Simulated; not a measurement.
W

Input file:

```
crystal:
  lattice:
    - [0.0, -1.9991269216, -1.9991269216]
    - [0.0, 1.9991269216, -1.9991269216]
    - [3.9982538432, 0.0, 0.0]
  atoms:
    - { symbol: W, position: [0.5, 0.5, 0.4897955454] }
    - { symbol: W, position: [0.0, 0.0, 0.0102044546] }
basis:
  ecutwfc: 420
kpoints:
  mp_grid: { grid: [16, 16, 12] }
hamiltonian:
  xc: pbesol
  pseudopotentials: { kind: paw, paw: { folder: soft_1 } }
scf:
  occupations: { method: gaussian, width: 0.15 }
output:
  forces: true
  stress: true
  eigenvalues: true
  write_density: true
  write_potential: true
  elf: true
  volumetric_format: npy
```

Command:

```sh
dft run input.yaml --threads 2 --pin off --max-ram 4096MiB --backend cpu --events-out ev --progress --plain --runs-dir out
```

Below, planes, directions and counts refer to the conventional cell (a = 2.83 Å, b = 2.83 Å, c = 4.00 Å, α = 90.00°, β = 90.00°, γ = 90.00°).

Space group P4/nmm; a point of a scan over the structure, not its minimum; not relaxed (largest force 1.3 eV/Å); PAW files of the earlier set (soft_1).

These are results of DFT PBEsol, scalar-relativistic, plane waves, PAW, not measurements.

Question: Predict the valence pseudo-density and electron localisation function between the atoms.

Answer: W–W (2.83 Å): ρ at the midpoint is about 0.36 e/Å³; the ELF is about 0.35 at the midpoint.

Question: Metal or insulator at this level of theory?

Answer: It has no gap at the Fermi level in this calculation.

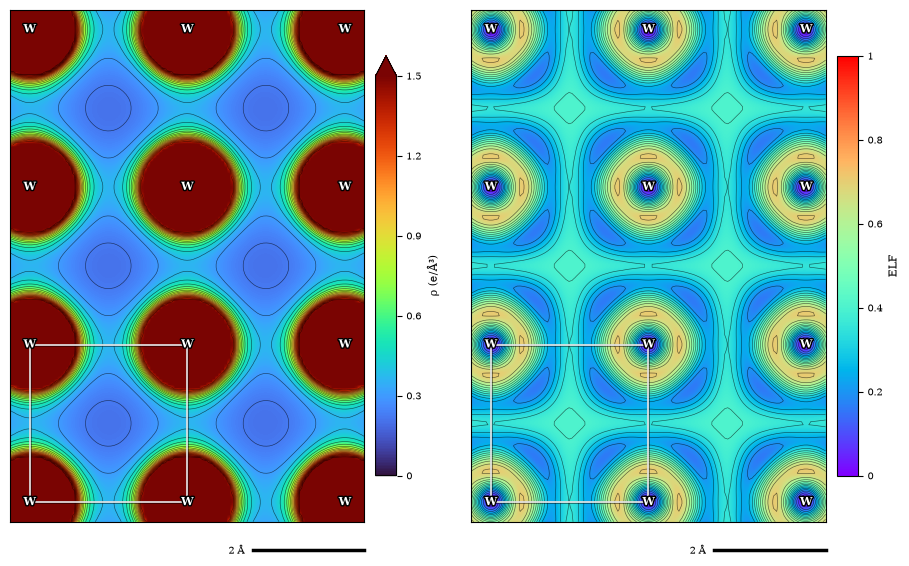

Computed valence pseudo-density and electron localisation function on the (001) plane of the conventional cell, in this order. 

The density is the valence pseudo-density of a PAW calculation; it isn't the true density close to the nuclei.

Cost: the PBEsol single point behind this (2 atoms in its input) took 12 s on 2 threads of Arm Neoverse N1, with a peak memory of 0.41 GiB. The host was shared with other jobs. The program was a development build.
